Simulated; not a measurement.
**V3Si: single-point calculation (part 2 of 2)**

The same run, continued: V3Si (Pm-3n, 8 atoms in the cell); DFT, PBE, PAW, plane waves, scalar-relativistic, spin-polarised; cutoff 420 eV, 5×5×5 k-mesh, Fermi–Dirac smearing of 0.1 eV, collinear spins. The structure derives from an entry of the Crystallography Open Database. It belongs to a series of runs on one base structure; here: parallel moments, plain SCF.

Geometry of the input (Å; fractional positions):
```
4.7120  0.0000  0.0000
0.0000  4.7120  0.0000
0.0000  0.0000  4.7120
Si 0.0000  0.0000  0.0000
Si 0.5000  0.5000  0.5000
V  0.2500  0.0000  0.5000
V  0.5000  0.7500  0.0000
V  0.7500  0.0000  0.5000
V  0.5000  0.2500  0.0000
V  0.0000  0.5000  0.7500
V  0.0000  0.5000  0.2500
```

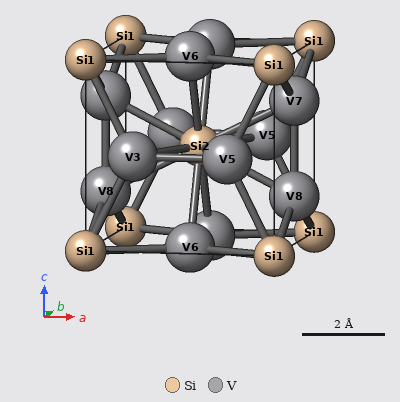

**Figure 1.** The structure as given in the input (ball-and-stick view of the cell of the calculation, seen slightly off an axis; atoms are numbered from 1 in the order of the input). An atom can appear more than once, as a periodic image.

Output, continued
```
--- Per-component energies (eV) ---
  E_band       = -863.249359
  E_kinetic    = 2110.186429
  E_local      = -6233.608167  (includes V_loc(G=0)·N_el)
  E_nonlocal   = -223.217057
  E_hartree    = 2885.750423
  E_xc         = -898.347635
  E_vxc        = -1093.003324  (∫ρ·V_xc dr)
  E_paw        = -7704.123610  (= ΣΔE_a)
  E_vpaw       = -1195.111644  (= ΣTr[D̂ρ^β])
  E_aug_tail   = 0.001514  (compensation charges beyond the density's cutoff)
  E_ewald      = -8686.281612
  E_smearing   = -0.361015  (= −TS)
  E_closure    = -0.000000  (closes the sum)
  Σ components = -18750.000730   (vs F -18750.000730, Δ=0.00e0)
--- Forces (eV/Å), atoms counted from 1 ---
  atom   1  Si    -0.00000000     0.00000000     0.00000000
  atom   2  Si    -0.00000000     0.00000000     0.00000000
  atom   3  V      0.00000000    -0.00000000     0.00000000
  atom   4  V      0.00000000     0.00000000     0.00000000
  atom   5  V     -0.00000000     0.00000000     0.00000000
  atom   6  V     -0.00000000     0.00000000     0.00000000
  atom   7  V      0.00000000     0.00000000     0.00000000
  atom   8  V      0.00000000     0.00000000    -0.00000000
  max |Σ_I F_I| component: 1.97e-17 eV/Å
--- Stress (GPa, compression-positive) ---
       -1.092053       0.000000       0.000000
        0.000000      -1.092053       0.000000
       -0.000000       0.000000      -1.092053
  P = ⅓ Tr σ = -1.0921 GPa (-10.921 kbar)
--- Band table (eV; the first three rows and the last of 20) ---
  k-point 0 ↑: bands = ["-48.0938", "-48.0189", "-48.0189", "-47.8089", "-47.8089", "-47.8089", "-22.5734", "-22.5734", "-22.4528", "-22.0153", "-22.0153", "-22.0153", "-21.7314", "-21.7314", "-21.7314", "-21.7175", "-21.7175", "-21.7175", "-21.6444", "-21.6444", "-21.6444", "-21.1736", "-21.1736", "-21.1736", "5.7526", "8.0081", "12.0666", "12.0666", "12.0666", "12.5937", "12.5937", "12.5937", "13.1104", "13.1104", "13.7845", "13.7845", "13.7845", "13.9042", "14.7645", "15.0818", "15.0818", "15.0818", "15.6620", "15.6620", "17.6698", "17.6698", "17.6698", "18.3131", "18.3131", "18.5065", "18.5065", "18.5086", "18.5086", "18.5086", "18.5645", "18.5645", "18.5645", "19.5524", "19.6601"]
  k-point 1 ↑: bands = ["-48.0826", "-48.0243", "-48.0033", "-47.8312", "-47.8089", "-47.8089", "-22.5690", "-22.5303", "-22.3847", "-22.0117", "-22.0117", "-21.9824", "-21.7632", "-21.7632", "-21.7436", "-21.7231", "-21.6802", "-21.6802", "-21.6536", "-21.6536", "-21.6528", "-21.3098", "-21.1739", "-21.1739", "6.0018", "7.8786", "11.7833", "12.0230", "12.1021", "12.1021", "12.6819", "12.6819", "13.1441", "13.6310", "13.8446", "13.8446", "13.9724", "14.1019", "14.8157", "15.0816", "15.1154", "15.1154", "15.6903", "15.7477", "17.2051", "17.5542", "17.5542", "18.0601", "18.1455", "18.2518", "18.3361", "18.3361", "18.3558", "18.5041", "18.5041", "18.6675", "18.6960", "19.1499", "19.7369"]
  k-point 2 ↑: bands = ["-48.0601", "-48.0392", "-47.9553", "-47.8883", "-47.8089", "-47.8089", "-22.5559", "-22.5364", "-22.0756", "-22.0064", "-22.0064", "-21.9025", "-21.8138", "-21.7793", "-21.7793", "-21.7014", "-21.6756", "-21.6756", "-21.6746", "-21.6581", "-21.6476", "-21.6476", "-21.1743", "-21.1743", "6.6572", "7.4126", "11.2586", "11.3728", "12.1122", "12.1122", "12.9179", "12.9179", "13.8799", "14.0322", "14.0322", "14.1276", "14.2661", "14.7568", "14.9372", "14.9513", "14.9513", "15.0451", "15.2988", "15.5282", "16.6686", "17.3985", "17.4984", "17.4984", "17.8632", "17.9187", "18.0083", "18.0083", "18.2775", "18.5436", "18.5436", "18.6461", "18.7759", "18.8019", "19.2295"]
  k-point 9 ↓: bands = ["-47.9741", "-47.9594", "-47.9594", "-47.8934", "-47.8934", "-47.8859", "-22.1143", "-22.1143", "-22.0962", "-21.9508", "-21.9490", "-21.8599", "-21.8599", "-21.7804", "-21.7680", "-21.7330", "-21.7330", "-21.6886", "-21.6886", "-21.6729", "-21.6729", "-21.6284", "-21.6254", "-21.6254", "7.7112", "7.8093", "11.1497", "11.4603", "11.4603", "12.2985", "12.2985", "12.7839", "14.0637", "14.1757", "14.1757", "14.6508", "14.6508", "14.8228", "15.3594", "15.3594", "15.5838", "15.6566", "15.6566", "15.6720", "15.8512", "15.8512", "16.1882", "16.1882", "17.6321", "17.6321", "17.7416", "17.7577", "17.8988", "18.0371", "18.0371", "18.2242", "18.2242", "18.4974", "18.6790"]
```

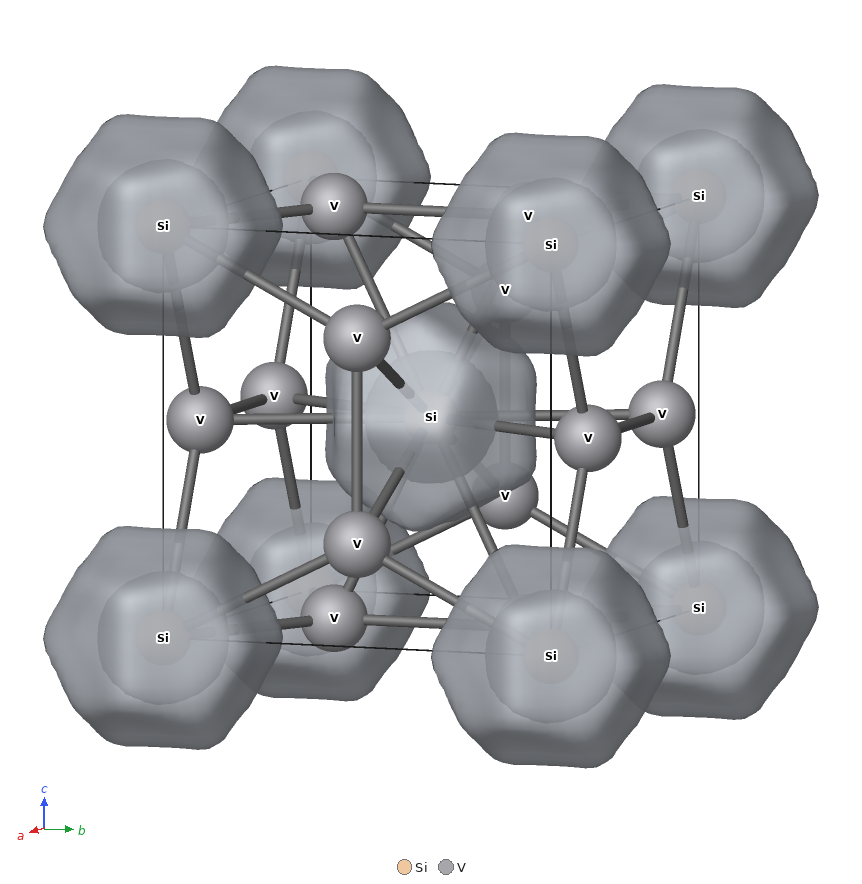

**Figure 2.** Isosurface of the electron localisation function at 0.6 (grey), seen slightly off an axis. Core shells and regions of very low density are left out. Sticks mark near contacts. The outline is the cell set on symmetry axes. Along the contacts the grid gives the following. V–V (2.36 Å): the ELF is about 0.25 at the midpoint; no shared electron pair. V–Si (2.63 Å): the ELF is about 0.35 at the midpoint. In a PAW calculation such maps are meaningful between the atoms, not at the nuclei.

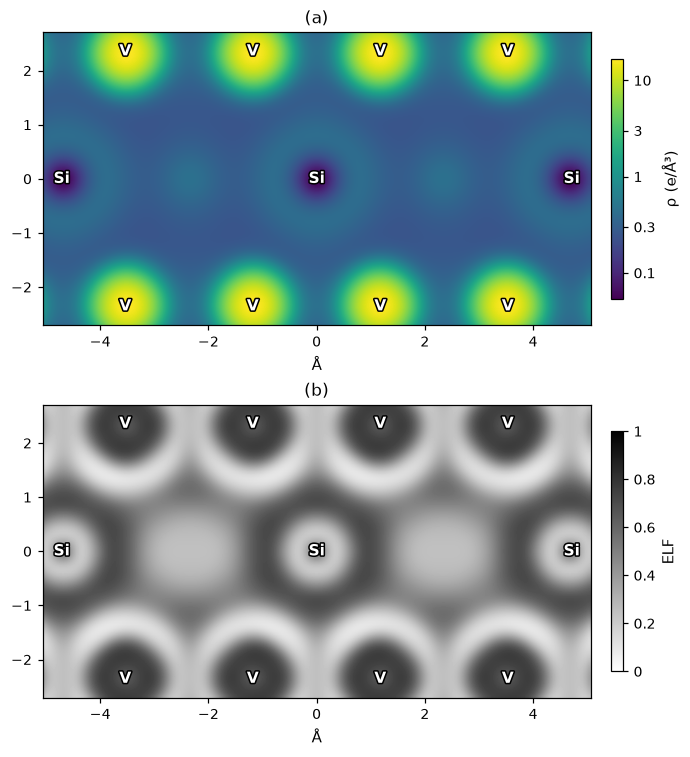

**Figure 3.** (a) valence pseudo-density; (b) electron localisation function on the (010) plane of the conventional cell. The section cuts through Si and V sites. V–V (2.36 Å): ρ is about 0.45 e/Å³ halfway; the ELF is about 0.25 at the midpoint (no shared electron pair). V–Si (2.63 Å): the density is about 0.3 e/Å³ at the midpoint; the ELF is about 0.35 at the midpoint. Away from the nuclei the density in this plane falls to 0.24 e/Å³ at its lowest.5. The strong features right at V lie inside the PAW spheres (semicore, d or f shells) and say nothing about bonding.

Results in brief

- outcome: converged
- space group (tolerance 0.01 Å): Pm-3n (223)
- electrons treated: 86
- free energy: −18750.0007 eV
- Fermi energy: 15.695 eV
- net moment of the cell: 0.00 μB
- integrated absolute moment: 0.00 μB
- pressure: −1.09 GPa
- largest force (length of the vector): under 0.001 eV/Å
- hardware: 2 threads of Intel Xeon @ 2.50GHz (Skylake/Cascade Lake), 189 GiB of memory available, shared host
- wall time: 18 s (CPU time 32 s)
- peak memory: 0.47 GiB

Remarks

Warnings of the run: starting moments were lost or changed.
